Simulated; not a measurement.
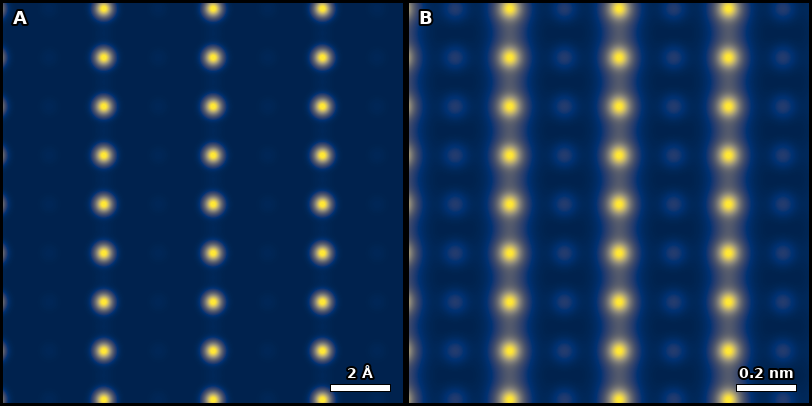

Two simulated images of the same area of WO3 (Pm-3m, No. 221) along [210], with a probe of 0.51 Å. One is incoherent Z contrast (Z^1.7 per atom), the other the projected potential of neutral atoms blurred by the probe (iDPC-like, thin sample). Brightness is counted from the darkest point of the image. Structure: a calculation's starting geometry.

Q: Which panel is which, and how can one tell?

A is the Z-contrast image and B the potential image. The columns of 1 O per repeat reach about 2 % of the brightest peak (1 W + 1 O) in A but about 22 % in B, mainly since the potential grows much more slowly with atomic number. The O columns show clearly in B alone.

The PBE single point behind this (4 atoms in its input) took 41 s of wall time on one thread of Arm Neoverse V2. The host was shared, so the time is rough. The program was a development build.
